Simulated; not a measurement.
# Geometry relaxation of AlGaP2 (part 1 of 2)

The run: geometry relaxation of AlGaP2 (P-4m2, 4 atoms in the cell). Method and program: DFT r2SCAN, scalar-relativistic, plane waves, PAW, no spin polarisation.

The structure was made by swapping elements on the sites of another compound; it need not be a known phase. It belongs to a series of runs on one base structure; here: N -> P on all its sites, cell and atoms relaxed. Figures and captions count atoms from 1; the log counts them from 0 in places.

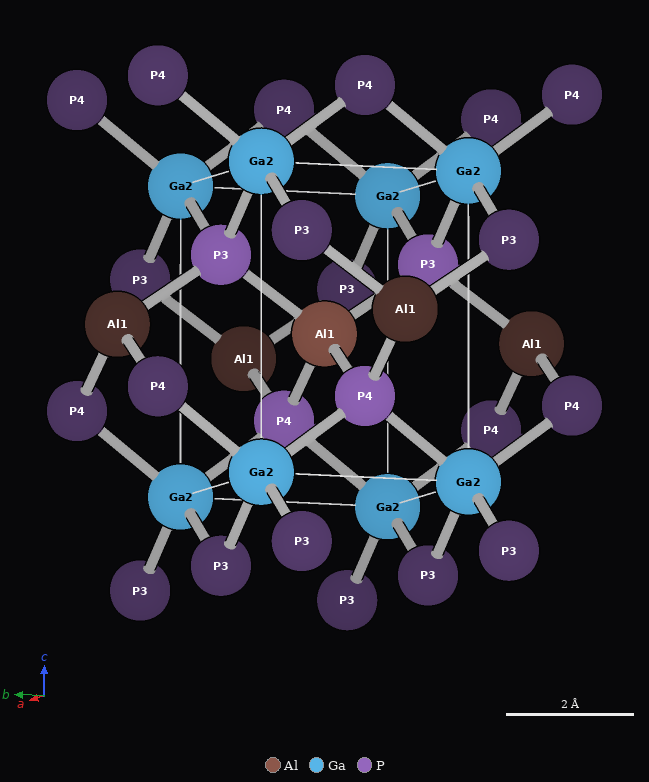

*The structure as given in the input (ball-and-stick view of the cell of the calculation, seen at an oblique angle; neighbours outside the cell are drawn fainter; atoms are numbered from 1 in the order of the input).*

## Input
```yaml
crystal:
  lattice:
    - [3.5060374834, 0.0, 0.0]
    - [0.0, 3.5060374834, 0.0]
    - [0.0, 0.0, 4.9402000818]
  atoms:
    - { symbol: Al, position: [0.5, 0.5, 0.5] }
    - { symbol: Ga, position: [0.0, 0.0, 0.0] }
    - { symbol: P, position: [0.5, 0.0, 0.7390831726] }
    - { symbol: P, position: [0.0, 0.5, 0.2609168274] }
basis:
  ecutwfc: 500
kpoints:
  mp_grid: { grid: [6, 6, 4] }
hamiltonian:
  xc: r2scan
scf:
  occupations: { method: gaussian, width: 0.1 }
output:
  forces: true
  stress: true
  eigenvalues: true
relax:
  adjacent_minimum: "off"
  f_tol: 0.05
  max_steps: 60
  cell: { stress_tol: 0.5 }
```

Run as:
```bash
dft run input.yaml --threads 1 --pin off --max-ram 2560MiB --backend cpu --events-out ev --progress --plain --runs-dir out
```

## Output
```
Engine: dft, aarch64-unknown-linux-gnu
Pseudopotentials: kind: paw
Pseudopotential: Al, paw, valence charge 3, recommended cutoff 500 eV (meta_gga), Al.paw
Pseudopotential: Ga, paw, valence charge 13, recommended cutoff 500 eV (meta_gga), Ga.paw
Pseudopotential: P, paw, valence charge 5, recommended cutoff 500 eV (meta_gga), P.paw
Functional definition: r2SCAN
  parameter k0 = 0.174
  parameter k1 = 0.065
  parameter a1 = 4.9479
  exchange = r2scan_x(k0 = k0, k1 = k1, a1 = a1)
  correlation = r2scan_c
Crystal: 4 atoms, lattice volume = 60.726 Å³
Basis set: ecut = 500 eV, 1523 PW (Γ), exchange–correlation on 108×108×160 points (64 copies of the dense FFT grid, shifted against one another)
Bands: 17, of which v1, the nominal top of the filled ones, is band 13 counted from 1 (12 counted from 0)
Symmetry: 8 space group operations
Space group: P-4m2 (ITA 115), of the structure as read, at distance tolerance 3.9e-5 Å
k-points: 30 of 144 (time reversal used)
Non-local potential: Al, projectors of the file, l = 0: 2, l = 1: 2, l = 2: 1
Non-local potential: Ga, projectors of the file, l = 0: 2, l = 1: 2, l = 2: 3, l = 3: 1
Non-local potential: P, projectors of the file, l = 0: 2, l = 1: 2, l = 2: 2
PAW form: soft (Blöchl's): semilocal exchange-correlation on the pseudo side does not see the compensation charge
PAW frozen core: Al, regenerated for the run's functional (the file was generated under x = pbe(κ = 0.804, μ = 0.2195149727645171), c = pbe(β = 0.06672455060314922))
PAW frozen core: Ga, regenerated for the run's functional (the file was generated under x = pbe(κ = 0.804, μ = 0.2195149727645171), c = pbe(β = 0.06672455060314922))
PAW frozen core: P, regenerated for the run's functional (the file was generated under x = pbe(κ = 0.804, μ = 0.2195149727645171), c = pbe(β = 0.06672455060314922))
PAW one-centre angular grid: Al, 302 points (default); XC on 160 Gauss nodes
PAW one-centre angular grid: Ga, 590 points (default); XC on 160 Gauss nodes
PAW one-centre angular grid: P, 302 points (default); XC on 160 Gauss nodes
Initial density: superposition of atomic densities (neutral atoms: chi_scale 0, normalization atom), corrected by the library's trained network
Initial wavefunctions: pseudopotential atomic-orbital guess
Functional: x = r2scan, c = r2scan; τ floored in thin density (d = 2e-4 eV/Å³)
SCF iter   1: F=—  HF=-5848.886525 eV  |F-HF|=—  |Δ(HF+E_count)|=         —  Δρ=6.77e-3  dr2=1.84e-2  dr2_τ=6.34e-2  ethr=1.77e-3  ⟨swp⟩=7.7  Hψ=3311  notcnv=0
preconditioner: auto → none  [insulator: Δε(μ)=1.074 eV  Ē_g=14.057 eV  σ=0.100 eV  W_gap=1.00  n_scr=14 (ndim 8)  ℏωp=24.3 eV  f_vac=0.000  D(μ)=0.00/eV (n_scr^D=0)  ε∞_Penn≈4.0]
SCF iter   2: F=—  HF=-5848.973923 eV  |F-HF|=—  |Δ(HF+E_count)|=   8.74e-2  Δρ=3.41e-3  dr2=7.50e-3  dr2_τ=1.75e-4  ethr=7.08e-5  ⟨swp⟩=2.5  Hψ=1301  notcnv=0
SCF iter   3: F=—  HF=-5848.970885 eV  |F-HF|=—  |Δ(HF+E_count)|=   3.04e-3  Δρ=1.80e-3  dr2=1.21e-3  dr2_τ=3.19e-5  ethr=2.88e-5  ⟨swp⟩=2.0  Hψ=969  notcnv=0
SCF iter   4: F=—  HF=-5848.971615 eV  |F-HF|=—  |Δ(HF+E_count)|=   7.31e-4  Δρ=8.83e-4  dr2=1.15e-3  dr2_τ=1.35e-5  ethr=4.66e-6  ⟨swp⟩=2.0  Hψ=900  notcnv=0
SCF iter   5: F=—  HF=-5848.971263 eV  |F-HF|=—  |Δ(HF+E_count)|=   3.53e-4  Δρ=3.49e-4  dr2=7.72e-5  dr2_τ=8.29e-7  ethr=4.41e-6  ⟨swp⟩=2.0  Hψ=668  notcnv=0
SCF iter   6: F=—  HF=-5848.971237 eV  |F-HF|=—  |Δ(HF+E_count)|=   2.62e-5  Δρ=5.66e-5  dr2=1.13e-6  dr2_τ=2.27e-8  ethr=2.97e-7  ⟨swp⟩=2.0  Hψ=900  notcnv=0
SCF iter   7: F=-5848.971237 eV  HF=-5848.971237 eV  |F-HF|=6.81e-9  |Δ(HF+E_count)|=   6.03e-8  Δρ=7.96e-6  dr2=2.50e-8  dr2_τ=2.81e-9  ethr=3.85e-10  ⟨swp⟩=6.8  Hψ=3291  notcnv=0
SCF 1 converged in 7 iterations: F = -5848.971237 eV  dr2 = 2.50e-8
  greatest PAW one-centre occupation: 0.993 electrons in one spin orbital (limit 2), on the Ga atom at site 1 (counted from 0), in its partial waves of l = 2
relax step   1: F+E_penalty+E_count = -5848.97123656 eV  Δ(F+E_penalty+E_count) = +0.000e0 eV  max|allowed force component| = 1.570e0 eV/Å  Δτ_max = 0.0000 Å  P = +48.791 GPa  Ω = 60.726 Å³  (7 SCF iters, dr2 threshold 1.00e-7 eV, accepted)
Crystal: 4 atoms, lattice volume = 69.940 Å³
Basis set: ecut = 500 eV, 1779 PW (Γ), exchange–correlation on 108×108×160 points (64 copies of the dense FFT grid, shifted against one another)
Initial density: handed on by an earlier stage of this run
Initial wavefunctions: those handed on with the density
iter 1 solved again at ethr=4.92e-4 eV; its pass at ethr=3.10e-3 eV (dr2=1.28e-1 eV) is discarded
SCF iter   1: F=—  HF=-5850.726760 eV  |F-HF|=—  |Δ(HF+E_count)|=         —  Δρ=1.04e-2  dr2=1.28e-1  dr2_τ=6.41e-2  ethr=4.92e-4  ⟨swp⟩=1.4  Hψ=4055  notcnv=0
preconditioner: auto → none  [insulator: Δε(μ)=1.545 eV  Ē_g=13.547 eV  σ=0.100 eV  W_gap=1.00  n_scr=14 (ndim 8)  ℏωp=22.6 eV  f_vac=0.002  D(μ)=0.00/eV (n_scr^D=0)  ε∞_Penn≈3.8]
SCF iter   2: F=—  HF=-5850.914657 eV  |F-HF|=—  |Δ(HF+E_count)|=   1.88e-1  Δρ=4.62e-3  dr2=2.53e-2  dr2_τ=3.95e-4  ethr=4.91e-4  ⟨swp⟩=3.0  Hψ=972  notcnv=0
SCF iter   3: F=—  HF=-5850.911038 eV  |F-HF|=—  |Δ(HF+E_count)|=   3.62e-3  Δρ=2.21e-3  dr2=5.68e-3  dr2_τ=9.82e-5  ethr=9.74e-5  ⟨swp⟩=2.1  Hψ=716  notcnv=0
SCF iter   4: F=—  HF=-5850.910415 eV  |F-HF|=—  |Δ(HF+E_count)|=   6.23e-4  Δρ=5.95e-4  dr2=2.86e-4  dr2_τ=2.90e-6  ethr=2.18e-5  ⟨swp⟩=2.5  Hψ=788  notcnv=0
SCF iter   5: F=—  HF=-5850.910414 eV  |F-HF|=—  |Δ(HF+E_count)|=   5.54e-7  Δρ=2.68e-4  dr2=6.98e-5  dr2_τ=1.44e-6  ethr=1.10e-6  ⟨swp⟩=2.2  Hψ=924  notcnv=0
SCF iter   6: F=—  HF=-5850.910383 eV  |F-HF|=—  |Δ(HF+E_count)|=   3.15e-5  Δρ=7.88e-5  dr2=4.15e-6  dr2_τ=6.17e-8  ethr=2.68e-7  ⟨swp⟩=2.0  Hψ=895  notcnv=0
SCF iter   7: F=-5850.910383 eV  HF=-5850.910383 eV  |F-HF|=1.21e-8  |Δ(HF+E_count)|=   1.98e-7  Δρ=2.74e-5  dr2=3.47e-7  dr2_τ=7.01e-9  ethr=1.54e-9  ⟨swp⟩=7.0  Hψ=3294  notcnv=0
SCF 2 converged in 7 iterations: F = -5850.910383 eV  dr2 = 3.47e-7
relax step   2: F+E_penalty+E_count = -5850.91038302 eV  Δ(F+E_penalty+E_count) = -1.939e0 eV  max|allowed force component| = 2.993e-1 eV/Å  Δτ_max = 0.0417 Å  P = +19.115 GPa  Ω = 69.940 Å³  energy of the carried Pulay correction = -2.157e-3 eV  (7 SCF iters, dr2 threshold 4.00e-7 eV, accepted)
Crystal: 4 atoms, lattice volume = 77.557 Å³
Basis set: ecut = 500 eV, 1931 PW (Γ), exchange–correlation on 108×108×160 points (64 copies of the dense FFT grid, shifted against one another)
iter 1 solved again at ethr=1.60e-4 eV; its pass at ethr=3.10e-3 eV (dr2=4.17e-2 eV) is discarded
SCF iter   1: F=—  HF=-5851.350937 eV  |F-HF|=—  |Δ(HF+E_count)|=         —  Δρ=5.97e-3  dr2=4.13e-2  dr2_τ=2.77e-2  ethr=1.60e-4  ⟨swp⟩=2.0  Hψ=4356  notcnv=0
preconditioner: auto → none  [insulator: Δε(μ)=1.753 eV  Ē_g=13.109 eV  σ=0.100 eV  W_gap=1.00  n_scr=14 (ndim 8)  ℏωp=21.5 eV  f_vac=0.001  D(μ)=0.00/eV (n_scr^D=0)  ε∞_Penn≈3.7]
SCF iter   2: F=—  HF=-5851.461161 eV  |F-HF|=—  |Δ(HF+E_count)|=   1.10e-1  Δρ=2.80e-3  dr2=8.28e-3  dr2_τ=9.37e-5  ethr=1.59e-4  ⟨swp⟩=2.3  Hψ=879  notcnv=0
SCF iter   3: F=—  HF=-5851.461423 eV  |F-HF|=—  |Δ(HF+E_count)|=   2.62e-4  Δρ=1.24e-3  dr2=3.00e-3  dr2_τ=3.85e-5  ethr=3.19e-5  ⟨swp⟩=2.5  Hψ=904  notcnv=0
SCF iter   4: F=—  HF=-5851.460648 eV  |F-HF|=—  |Δ(HF+E_count)|=   7.76e-4  Δρ=4.13e-4  dr2=2.05e-4  dr2_τ=1.50e-6  ethr=1.16e-5  ⟨swp⟩=2.3  Hψ=867  notcnv=0
SCF iter   5: F=—  HF=-5851.460615 eV  |F-HF|=—  |Δ(HF+E_count)|=   3.25e-5  Δρ=1.75e-4  dr2=3.94e-5  dr2_τ=8.65e-7  ethr=7.87e-7  ⟨swp⟩=2.0  Hψ=903  notcnv=0
SCF iter   6: F=—  HF=-5851.460608 eV  |F-HF|=—  |Δ(HF+E_count)|=   7.32e-6  Δρ=6.33e-5  dr2=5.34e-6  dr2_τ=3.70e-8  ethr=1.52e-7  ⟨swp⟩=2.0  Hψ=894  notcnv=0
SCF iter   7: F=-5851.460607 eV  HF=-5851.460608 eV  |F-HF|=2.01e-7  |Δ(HF+E_count)|=   8.18e-8  Δρ=1.85e-5  dr2=3.14e-7  dr2_τ=3.28e-9  ethr=1.54e-9  ⟨swp⟩=7.4  Hψ=3285  notcnv=0
SCF 3 converged in 7 iterations: F = -5851.460607 eV  dr2 = 3.14e-7
  greatest PAW one-centre occupation: 0.994 electrons in one spin orbital (limit 2), on the Ga atom at site 1 (counted from 0), in its partial waves of l = 2
relax step   3: F+E_penalty+E_count = -5851.46060736 eV  Δ(F+E_penalty+E_count) = -5.502e-1 eV  max|allowed force component| = 6.886e-2 eV/Å  Δτ_max = 0.0093 Å  P = +5.139 GPa  Ω = 77.557 Å³  energy of the carried Pulay correction = -3.725e-3 eV  (7 SCF iters, dr2 threshold 4.00e-7 eV, accepted)
Crystal: 4 atoms, lattice volume = 80.792 Å³
Basis set: ecut = 500 eV, 1999 PW (Γ), exchange–correlation on 108×108×160 points (64 copies of the dense FFT grid, shifted against one another)
iter 1 solved again at ethr=2.01e-5 eV; its pass at ethr=3.10e-3 eV (dr2=5.23e-3 eV) is discarded
SCF iter   1: F=—  HF=-5851.503267 eV  |F-HF|=—  |Δ(HF+E_count)|=         —  Δρ=2.12e-3  dr2=5.25e-3  dr2_τ=3.92e-3  ethr=2.01e-5  ⟨swp⟩=2.0  Hψ=3978  notcnv=0
preconditioner: auto → none  [insulator: Δε(μ)=1.902 eV  Ē_g=12.948 eV  σ=0.100 eV  W_gap=1.00  n_scr=14 (ndim 8)  ℏωp=21.1 eV  f_vac=0.000  D(μ)=0.00/eV (n_scr^D=0)  ε∞_Penn≈3.6]
SCF iter   2: F=—  HF=-5851.521625 eV  |F-HF|=—  |Δ(HF+E_count)|=   1.84e-2  Δρ=1.07e-3  dr2=1.18e-3  dr2_τ=1.07e-5  ethr=2.01e-5  ⟨swp⟩=2.0  Hψ=795  notcnv=0
SCF iter   3: F=—  HF=-5851.521704 eV  |F-HF|=—  |Δ(HF+E_count)|=   7.95e-5  Δρ=4.07e-4  dr2=2.08e-4  dr2_τ=3.91e-6  ethr=4.54e-6  ⟨swp⟩=2.0  Hψ=748  notcnv=0
SCF iter   4: F=—  HF=-5851.521646 eV  |F-HF|=—  |Δ(HF+E_count)|=   5.84e-5  Δρ=1.17e-4  dr2=1.20e-5  dr2_τ=1.34e-7  ethr=7.99e-7  ⟨swp⟩=2.0  Hψ=704  notcnv=0
SCF iter   5: F=—  HF=-5851.521648 eV  |F-HF|=—  |Δ(HF+E_count)|=   2.45e-6  Δρ=5.07e-5  dr2=8.19e-6  dr2_τ=6.36e-8  ethr=4.61e-8  ⟨swp⟩=2.6  Hψ=966  notcnv=0
SCF iter   6: F=-5851.521646 eV  HF=-5851.521646 eV  |F-HF|=1.56e-7  |Δ(HF+E_count)|=   1.97e-6  Δρ=1.67e-5  dr2=3.10e-7  dr2_τ=5.68e-9  ethr=1.54e-9  ⟨swp⟩=7.2  Hψ=3301  notcnv=0
SCF 4 converged in 6 iterations: F = -5851.521646 eV  dr2 = 3.10e-7
relax step   4: F+E_penalty+E_count = -5851.52164593 eV  Δ(F+E_penalty+E_count) = -6.104e-2 eV  max|allowed force component| = 6.745e-3 eV/Å  Δτ_max = 0.0025 Å  P = +0.975 GPa  Ω = 80.792 Å³  energy of the carried Pulay correction = -4.341e-3 eV  (6 SCF iters, dr2 threshold 4.00e-7 eV, accepted)
Crystal: 4 atoms, lattice volume = 81.599 Å³
Basis set: ecut = 500 eV, 2071 PW (Γ), exchange–correlation on 108×108×160 points (64 copies of the dense FFT grid, shifted against one another)
iter 1 solved again at ethr=1.50e-6 eV; its pass at ethr=3.10e-3 eV (dr2=3.91e-4 eV) is discarded
SCF iter   1: F=—  HF=-5851.523040 eV  |F-HF|=—  |Δ(HF+E_count)|=         —  Δρ=4.91e-4  dr2=2.77e-4  dr2_τ=2.23e-4  ethr=1.50e-6  ⟨swp⟩=3.9  Hψ=3805  notcnv=0
preconditioner: auto → none  [insulator: Δε(μ)=1.919 eV  Ē_g=12.911 eV  σ=0.100 eV  W_gap=1.00  n_scr=14 (ndim 8)  ℏωp=21.0 eV  f_vac=0.000  D(μ)=0.00/eV (n_scr^D=0)  ε∞_Penn≈3.6]
SCF iter   2: F=—  HF=-5851.524125 eV  |F-HF|=—  |Δ(HF+E_count)|=   1.09e-3  Δρ=2.45e-4  dr2=6.40e-5  dr2_τ=5.74e-7  ethr=1.06e-6  ⟨swp⟩=2.0  Hψ=756  notcnv=0
SCF iter   3: F=—  HF=-5851.524132 eV  |F-HF|=—  |Δ(HF+E_count)|=   6.88e-6  Δρ=9.62e-5  dr2=1.40e-5  dr2_τ=2.03e-7  ethr=2.46e-7  ⟨swp⟩=3.0  Hψ=995  notcnv=0
SCF iter   4: F=—  HF=-5851.524127 eV  |F-HF|=—  |Δ(HF+E_count)|=   5.01e-6  Δρ=3.54e-5  dr2=7.04e-7  dr2_τ=1.06e-8  ethr=5.39e-8  ⟨swp⟩=2.0  Hψ=898  notcnv=0
SCF iter   5: F=-5851.524127 eV  HF=-5851.524127 eV  |F-HF|=2.35e-7  |Δ(HF+E_count)|=   5.26e-8  Δρ=1.05e-5  dr2=2.25e-7  dr2_τ=1.58e-9  ethr=1.54e-9  ⟨swp⟩=8.5  Hψ=3021  notcnv=0
SCF 5 converged in 5 iterations: F = -5851.524127 eV  dr2 = 2.25e-7
```

Time and hardware: the r2SCAN cell relaxation behind this (4 atoms in its input) needed 65 s (wall time) on one thread of Arm Neoverse V2, with a peak memory of 0.48 GiB. The host was shared with other jobs. The program was a development build.
